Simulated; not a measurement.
Run report: Al$_{16}$In$_{16}$Sb$_{31}$Se, single-point calculation (part 1 of 2)

- system: Al$_{16}$In$_{16}$Sb$_{31}$Se (defect cell, 64 atoms in the cell)
- method: DFT PBE, scalar-relativistic, plane waves, PAW, spin-polarised

The structure derives from a Materials Project entry.

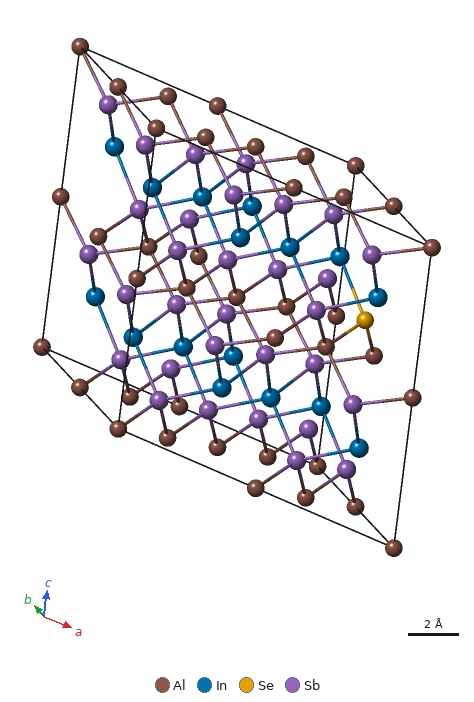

The structure as given in the input (ball-and-stick view of the cell of the calculation, seen slightly off an axis). An atom can appear more than once, as a periodic image.

## The input
```yaml
crystal:
  lattice:
    - [-9.012331, -9.012331, 0.0]
    - [9.012331, -9.012331, 0.0]
    - [0.0, 9.012331, 12.697646]
  atoms:
    - { symbol: Al, position: [0.0004909937, -0.0008415858, -0.0004475015] }
    - { symbol: Al, position: [-0.0004176833, -0.000612243, 0.4993061134] }
    - { symbol: Al, position: [-0.0033760673, 0.496478983, 0.5024389319] }
    - { symbol: Al, position: [0.499409588, -0.0005746216, -0.0002914273] }
    - { symbol: Al, position: [0.7556557723, 0.2555876533, 0.5022906762] }
    - { symbol: Al, position: [-0.0001517829, 0.4999066279, 0.0007139486] }
    - { symbol: Al, position: [0.5009402201, 0.0010235662, 0.5000723611] }
    - { symbol: Al, position: [0.7501920225, 0.250027039, -0.0003331741] }
    - { symbol: Al, position: [0.4994037863, 0.4993487245, 0.4992582099] }
    - { symbol: Al, position: [0.7500981454, 0.7487986897, -0.0002956185] }
    - { symbol: Al, position: [0.2496940101, 0.2495625491, 0.499334884] }
    - { symbol: Al, position: [0.499209585, 0.5004050909, -0.0004427689] }
    - { symbol: Al, position: [0.7496696352, 0.7496155886, 0.4992780885] }
    - { symbol: Al, position: [0.2487357359, 0.2502410226, -0.0003131352] }
    - { symbol: Al, position: [0.2507801779, 0.7507237573, 0.0007988218] }
    - { symbol: Al, position: [0.248699006, 0.7486880881, 0.4999640249] }
    - { symbol: In, position: [0.8744189942, 0.1236343632, 0.2482511493] }
    - { symbol: In, position: [0.873488589, 0.1234704324, 0.7492145052] }
    - { symbol: In, position: [0.8745057517, 0.6247728135, 0.7493697382] }
    - { symbol: In, position: [0.3768620882, 0.1259439359, 0.2510080869] }
    - { symbol: In, position: [0.6236823232, 0.3733982083, 0.749243048] }
    - { symbol: In, position: [0.8747089169, 0.6237426751, 0.2510334914] }
    - { symbol: In, position: [0.3747556524, 0.125028716, 0.7500676902] }
    - { symbol: In, position: [0.6236499597, 0.3743848733, 0.2483318821] }
    - { symbol: In, position: [0.3755886068, 0.6255316048, 0.7493395469] }
    - { symbol: In, position: [0.6262996171, 0.8768430301, 0.2512125137] }
    - { symbol: In, position: [0.1245971588, 0.3745522465, 0.7493454941] }
    - { symbol: In, position: [0.375006915, 0.6253094979, 0.2504388666] }
    - { symbol: In, position: [0.6249231628, 0.8745976702, 0.7498994119] }
    - { symbol: In, position: [0.1240942877, 0.3746889946, 0.25116461] }
    - { symbol: In, position: [0.1252335779, 0.8748752222, 0.2504238723] }
    - { symbol: In, position: [0.1256656724, 0.8754756798, 0.7492992645] }
    - { symbol: Se, position: [0.9312295525, 0.4313521559, 0.6128002178] }
    - { symbol: Sb, position: [0.6853835989, 0.1852603337, 0.6152851037] }
    - { symbol: Sb, position: [0.9330768176, 0.4328113391, 0.1166819803] }
    - { symbol: Sb, position: [0.6824139903, 0.1824005084, 0.1149534958] }
    - { symbol: Sb, position: [0.9331295576, 0.9316623851, 0.1150831315] }
    - { symbol: Sb, position: [0.4326030986, 0.43251792, 0.6153719798] }
    - { symbol: Sb, position: [0.6831623459, 0.6830035475, 0.1166578757] }
    - { symbol: Sb, position: [0.9326574351, 0.9325192865, 0.6153329714] }
    - { symbol: Sb, position: [0.181654911, 0.1829724469, 0.6148371335] }
    - { symbol: Sb, position: [0.431734051, 0.4331399597, 0.1151496644] }
    - { symbol: Sb, position: [0.6829030606, 0.6815460883, 0.614690703] }
    - { symbol: Sb, position: [0.1831528297, 0.183067044, 0.1166146913] }
    - { symbol: Sb, position: [0.433758561, 0.9334820527, 0.116759134] }
    - { symbol: Sb, position: [0.1828522986, 0.6828042304, 0.1158123692] }
    - { symbol: Sb, position: [0.4323467035, 0.9324144492, 0.6151603956] }
    - { symbol: Sb, position: [0.1799145878, 0.6797832234, 0.6154355541] }
    - { symbol: Sb, position: [0.8187646123, 0.070321911, 0.3856425634] }
    - { symbol: Sb, position: [0.8171810673, 0.0663433929, 0.8841736655] }
    - { symbol: Sb, position: [0.5702603565, 0.3184537746, 0.385565318] }
    - { symbol: Sb, position: [0.8167339518, 0.5644491753, 0.8825957665] }
    - { symbol: Sb, position: [0.3174211871, 0.0670544224, 0.3840223691] }
    - { symbol: Sb, position: [0.5666061241, 0.3172122425, 0.8842846513] }
    - { symbol: Sb, position: [0.8168958945, 0.5649459663, 0.3857087044] }
    - { symbol: Sb, position: [0.3167809828, 0.0676948066, 0.8844244775] }
    - { symbol: Sb, position: [0.5676055796, 0.8168283168, 0.8843403086] }
    - { symbol: Sb, position: [0.0651209231, 0.3167527983, 0.3856851648] }
    - { symbol: Sb, position: [0.315650642, 0.5679820468, 0.8826338406] }
    - { symbol: Sb, position: [0.5671396629, 0.817527951, 0.3841370699] }
    - { symbol: Sb, position: [0.0643157549, 0.3167797231, 0.8825822136] }
    - { symbol: Sb, position: [0.3164104095, 0.5666728725, 0.3840371951] }
    - { symbol: Sb, position: [0.0681166716, 0.8156483078, 0.882609676] }
    - { symbol: Sb, position: [0.0666017545, 0.8162258563, 0.3839701387] }
magnetization:
  spin_polarized: true
basis:
  ecutwfc: 420
  fft_grid_basis: typed
kpoints:
  mp_grid: { grid: [1, 1, 1] }
hamiltonian:
  xc: pbe
  pseudopotentials: { kind: paw }
scf:
  occupations: { method: gaussian, width: 0.05 }
  n_extra_bands: 23
output:
  forces: true
  stress: false
  eigenvalues: true
  bader: false
  write_density: false
  volumetric_format: npy
  populations: true
  band_densities:
    - { e_range: [-0.25, 0.25] }
    - { e_range: [-1.2, 0.0] }
    - { e_range: [0.0, 1.2] }
    - { e_range: [-0.03, 0.03] }
    - { e_range: [-0.47, -0.24] }
    - { e_range: [0.34, 0.45] }
    - { e_range: [0.61, 0.77] }
  dos:
    e_range: [-30, 8]
    de: 0.02
    method: { smearing: { sigma: 0.03, scheme: gaussian } }
    projected: { site_lists: { Al: [Al], In: [In], Sb: [Sb], Se: [Se] } }
checkpoint:
  read: start.run
  write: ck
  compress: false
  write_wavefunctions: false
  write_every: 100000
```

Launch command:
```bash
dft run input.yaml --threads 8 --pin off --max-ram 16384MiB --backend cpu --events-out ev --progress --plain --runs-dir out
```

## Log
```
Warning: checkpoint.read: spin seed differs: saved 4e5e3ee177a3…, current ec00cef56297…; the loaded state replaces the seed-built initial guess (but the starting_ns of a DFT+U solve that opens without the state's occupation matrices), so the run may converge into the producing seed's basin, or, where the symmetry group that follows from this deck's starting moments and starting_ns does not hold the saved magnetisation, lose that magnetisation at its first build. Where atoms have moved since the state was saved, this difference can also decide whether moments are moved with them. A self-consistent run of this deck without the state starts from its starting moments and, under a DFT+U term, its starting_ns
scf.n_extra_bands = 23 over 369 filled bands (N_el = 737.0): the run solves 392 bands
Engine: dft, aarch64-unknown-linux-gnu
Pseudopotentials: kind: paw
Pseudopotential: Al, paw, valence charge 3, recommended cutoff 420 eV (normal), Al.paw
Pseudopotential: In, paw, valence charge 13, recommended cutoff 420 eV (normal), In.paw
Pseudopotential: Se, paw, valence charge 16, recommended cutoff 420 eV (normal), Se.paw
Pseudopotential: Sb, paw, valence charge 15, recommended cutoff 420 eV (normal), Sb.paw
Functional definition: PBE
  parameter kappa = 0.804
  parameter beta = 0.06672455060314922
  exchange = pbe_x(kappa = kappa, mu = beta*pi^2/3)
  correlation = pbe_c(beta = beta)
Crystal: 64 atoms, lattice volume = 2062.659 Å³
Basis set: ecut = 420 eV, 40335 PW (Γ), exchange–correlation on 180×180×216 points (8 copies of the dense FFT grid, shifted against one another)
Bands: 392, of which v1, the nominal top of the filled ones, is band 369 counted from 1 (368 counted from 0)
Symmetry: 1 space group operations
Space group: P1 (ITA 1), of the structure as read, at distance tolerance 1.3e-4 Å
k-points: 1
Non-local potential: Al, projectors of the file, l = 0: 2, l = 1: 2, l = 2: 1
Non-local potential: In, projectors of the file, l = 0: 2, l = 1: 2, l = 2: 2, l = 3: 2
Non-local potential: Se, projectors of the file, l = 0: 2, l = 1: 2, l = 2: 3, l = 3: 1
Non-local potential: Sb, projectors of the file, l = 0: 2, l = 1: 2, l = 2: 2, l = 3: 2
PAW form: soft (Blöchl's): semilocal exchange-correlation on the pseudo side does not see the compensation charge
PAW one-centre angular grid: Al, 110 points (default); XC on 64 Gauss nodes
PAW one-centre angular grid: In, 590 points (default); XC on 64 Gauss nodes
PAW one-centre angular grid: Se, 590 points (default); XC on 64 Gauss nodes
PAW one-centre angular grid: Sb, 590 points (default); XC on 64 Gauss nodes
Initial density: read from a saved state, or passed on in memory by an earlier SCF of this step, an earlier step, the calling program or the single point that the run made first
Stability of the state it starts from, as read at its close in the collinear treatment: not read negative (Ritz values of 1 − χ₀K, real part plus size of imaginary part, from 0.99 to 1.0, by its mixing steps under no symmetry); its run was given moments
Initial wavefunctions: pseudopotential atomic-orbital guess
Functional: x = pbe(κ = 0.804, μ = 0.2195149727645171), c = pbe(β = 0.06672455060314922)
iter 1 solved again at ethr=2.41e-7 eV; its pass at ethr=3.10e-3 eV (dr2=1.78e-3 eV) is discarded
SCF iter   1: F=—  HF=-304660.139389 eV  |F-HF|=—  |Δ(HF+E_count)|=         —  Δρ=4.52e-7 (↑4.51e-7 ↓4.52e-7)  dr2=5.56e-8  dr2_m=6.50e-12  M=0.000 μB ∫|m|=0.000 μB  β_m=0.30  ethr=2.41e-7  ⟨swp⟩=4.0  Hψ=5616  notcnv=0
eigensolver tolerance schedule: the retry pair's looser diagonalisation over-reported the residual by 31965.93 of it (diagonalisation noise at an unbounded share of the residual, at the tolerance the schedule requests for it); recorded, not acted on — ethr = c·dr2/N_el stays at c = 1.0e-1
preconditioner: auto → Kerker (q_TF=auto, 2.298 Å⁻¹)  [metal: Δε(μ)=0.000 eV  Ē_g=9.890 eV  σ=0.050 eV  W_gap=0.00  n_scr=436 (ndim 8)  ℏωp=16.7 eV  f_vac=0.054  D(μ)=22.57/eV (n_scr^D=104)]
spin=Collinear: Kerker preconditioning applied to the charge; magnetization (m = ρ↑ − ρ↓) channel mixes plain (no charge-response kernel on spin).
SCF iter   2: F=—  HF=-304660.139437 eV  |F-HF|=—  |Δ(HF+E_count)|=   4.80e-5  Δρ=3.09e-7 (↑3.09e-7 ↓3.06e-7)  dr2=4.07e-8  dr2_m=4.58e-12  M=0.000 μB ∫|m|=0.000 μB  β_m=0.34  ethr=7.55e-12  ⟨swp⟩=9.0  Hψ=4258  notcnv=0
SCF iter   3: F=-304660.139437 eV  HF=-304660.139437 eV  |F-HF|=1.91e-8  |Δ(HF+E_count)|=  8.15e-10  Δρ=2.27e-7 (↑2.27e-7 ↓2.25e-7)  dr2=3.28e-8  dr2_m=2.70e-12  M=0.000 μB ∫|m|=0.000 μB  ethr=5.53e-12  ⟨swp⟩=2.0  Hψ=1586  notcnv=0
SCF 1 converged in 3 iterations: F = -304660.139437 eV  dr2 = 3.28e-8
  greatest PAW one-centre occupation: 1.000 electrons in one spin orbital (limit 2), on the Se atom at site 32 (counted from 0), in its partial waves of l = 2
NSCF: frozen V_eff on 1 k-points
SCF converged after 3 iterations
Magnetization: 0.0000 μB (368.5000 up, 368.5000 down)
Absolute magnetization: 0.0000 μB (∫|ρ↑−ρ↓|, with the PAW one-centre terms)
Spin contamination: 0.0000 ħ² per cell (⟨S²⟩ above its minimum at these occupations)
Per-site moments (μB) at R_I (Å): [(2.4535062272623386e-7, 1.1101452237124085), (5.68018610937119e-8, 1.1090458489392936), (3.806813976758559e-9, 1.0658627807778474), (9.798545037238323e-8, 1.1091951554944972), (5.825387303397136e-9, 1.0661160704500134), (5.723450648922805e-8, 1.1090933097821967), (2.970697659376586e-7, 1.1091319598842717), (9.568578027457945e-8, 1.1091201597904774), (5.6114485892309546e-8, 1.1091399179744525), (2.4847634459269625e-7, 1.1101898305046543), (5.4416594062427274e-8, 1.1091448900770007), (2.4525470794247014e-7, 1.1101353430734127), (5.456888557907574e-8, 1.1093018436612532), (2.46260165585607e-7, 1.1101146849564525), (5.508972891630896e-8, 1.1092409264084075), (2.9549069196048467e-7, 1.1092356370367662), (-1.175567860333154e-8, 1.164050645929123), (-1.1718440926317912e-8, 1.1629322734426555), (3.810533488420999e-7, 1.1619846897893256), (2.1697246448997736e-7, 1.163536311055242), (-9.880963729017719e-9, 1.1629300627757868), (2.1654264260077358e-7, 1.1636946721445143), (2.2843864322693844e-7, 1.164779151283616), (-1.3388247977149162e-8, 1.164060801033188), (-1.1378851528121452e-8, 1.1628253565656663), (2.1594933934189176e-7, 1.1636582103173163), (3.794529655630517e-7, 1.1622153424235104), (2.728618585517372e-8, 1.1654639224633454), (2.2487220475792532e-7, 1.1646368592165002), (2.1762744381040532e-7, 1.1636342924192384), (2.7408062332426146e-8, 1.1656117333235325), (-1.1497115355974902e-8, 1.1629200983284849), (3.370312676609205e-7, 1.0658627807778474), (1.250919974200582e-7, 1.1131333458000605), (8.355444829343877e-8, 1.1091201597904774), (-1.511093316933249e-8, 1.1104916502668458), (1.885218981594852e-8, 1.1102085969732942), (-9.07697932276342e-9, 1.1099096883972108), (1.862542860238281e-7, 1.1118479496665803), (-8.231903717417942e-9, 1.1098934616534004), (1.253137460028521e-7, 1.109374045410948), (1.9459626409747755e-8, 1.1101928224247684), (1.2596114502098952e-7, 1.1094810232473085), (1.8317968273020623e-7, 1.1119140571737904), (8.372237707395135e-8, 1.1091951554944972), (3.4250220374102458e-9, 1.110244214356749), (1.8528218737466691e-7, 1.1148772020734123), (1.2612273733280536e-7, 1.113153145121512), (1.5095884895154464e-7, 1.107382028028537), (5.1716031852312905e-8, 1.1101452237124085), (1.5132986135685058e-7, 1.1072758231137012), (8.397346381623964e-8, 1.1092456995311424), (5.0663308545183724e-8, 1.1091319598842717), (4.9135528653157514e-8, 1.1101353430734127), (1.50449986711573e-7, 1.107060250617582), (5.1269496322950316e-8, 1.1101146849564525), (4.996108560692766e-8, 1.1101898305046543), (1.5000234835822907e-7, 1.107219378588195), (8.568369435597482e-8, 1.1092439746543616), (5.027314131660427e-8, 1.1092530599206472), (8.325548231438957e-8, 1.1090933097821967), (5.055138886426015e-8, 1.1091399179744525), (8.274457645368252e-8, 1.1092409264084075), (4.9364019620309525e-8, 1.1090458489392936)]
Free energy (F): -304660.139437 eV
Harris-Foulkes:  -304660.139437 eV  (|F-HF|=1.91e-8)
Internal energy: -304660.111227 eV  (E = F + TS)
E sigma→0 (E₀):  -304660.125332 eV
Entropy (-TS):   -0.028209 eV (-0.441 meV/atom)
Fermi energy:    6.786786 eV
--- Per-component energies (eV) ---
  E_band       = -7877.325945
  E_kinetic    = 10786.303146
  E_local      = -85794.349501  (includes V_loc(G=0)·N_el)
  E_nonlocal   = 16706.948364
  E_hartree    = 37826.347312
  E_xc         = -8455.437666
  E_vxc        = -5108.301155  (∫ρ·V_xc dr)
  E_paw        = -217757.072861  (= ΣΔE_a)
  E_vpaw       = -20120.619139  (= ΣTr[D̂ρ^β])
  E_aug_tail   = -0.000257  (compensation charges beyond the density's cutoff)
  E_ewald      = -57972.849763
  E_smearing   = -0.028209  (= −TS)
  E_closure    = 0.000000  (closes the sum)
  Σ components = -304660.139437   (vs F -304660.139437, Δ=0.00e0)
```

The run behind this (64 atoms in its input, 3 SCF iterations) took 63 s on 8 threads of Arm Neoverse V2, with a peak memory of 7.2 GiB. The host was shared, so the time is rough. The program was a development build.
